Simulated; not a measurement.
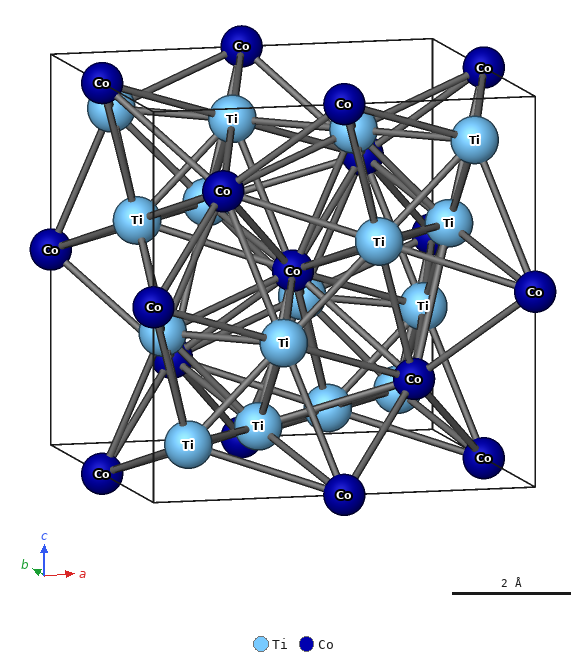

Normal modes of a crystal of Ti2Co relaxed at 15 GPa, space group Fd-3m (No. 227), at the zone centre. Style: ball-and-stick. Shown: the conventional cell (4 times the calculation's cell), slightly off an axis. Lengths and directions refer to the drawn axes.

All numbers below come from DFT PBEsol, scalar-relativistic, plane waves, PAW.

The input:
```yaml
crystal:
  lattice:
    - [0.0, 3.3720011989, 3.3720011989]
    - [3.3720011989, 0.0, 3.3720011989]
    - [3.3720011989, 3.3720011989, 0.0]
  atoms:
    - { symbol: Ti, position: [0.125, 0.125, 0.125] }
    - { symbol: Ti, position: [0.625, 0.125, 0.125] }
    - { symbol: Ti, position: [0.125, 0.125, 0.625] }
    - { symbol: Ti, position: [0.125, 0.625, 0.125] }
    - { symbol: Co, position: [0.5, 0.5, 0.5], spin: 0.56 }
    - { symbol: Co, position: [0.75, 0.75, 0.75], spin: 0.56 }
basis:
  ecutwfc: 420
kpoints:
  mp_grid: { grid: [10, 10, 10] }
hamiltonian:
  xc: pbesol
scf:
  occupations: { method: gaussian, width: 0.2 }
output:
  eigenvalues: true
  populations: true
magnetization:
  spin_polarized: true
phonons:
  method: dfpt
  eigenvectors: true
```

Run as
```bash
dft run input.yaml --threads 2 --pin off --max-ram 6144MiB --backend cpu --events-out ev --progress --plain --runs-dir out
```

The frequencies depend somewhat on the k-mesh and the smearing.

> Give the spectrum at this point.

The calculation's cell holds 6 atoms, so there are 15 optical modes, in 6 levels. The optical modes span T₂u + E_u + T₂g + 2T₁u + A₂u. Two levels are unstable (imaginary frequency).

```csv
level,symmetry,frequency (cm⁻¹),activity
1,T₂u,152i,silent
2,E_u,90i,silent
3,T₂g,161,Raman-active
4,T₁u,179,infrared-active
5,T₁u,270,infrared-active
6,A₂u,510,silent
```

In this calculation the crystal has no gap, so free carriers would screen its infrared response.

The modes drawn as arrows (one member of each degenerate set):

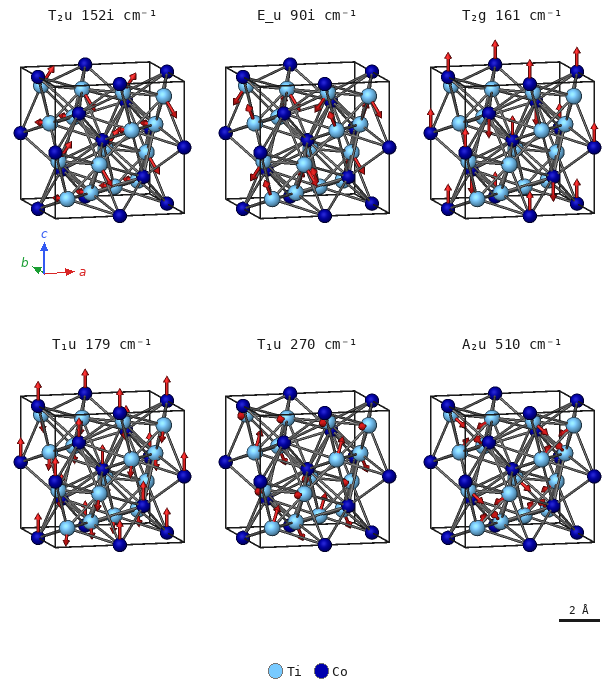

Run time: a run of the PBEsol phonon calculation behind this needed 17 min on 2 threads of Arm Neoverse V2, with a peak memory of 3.9 GiB. The host was shared, and the program was a development build.
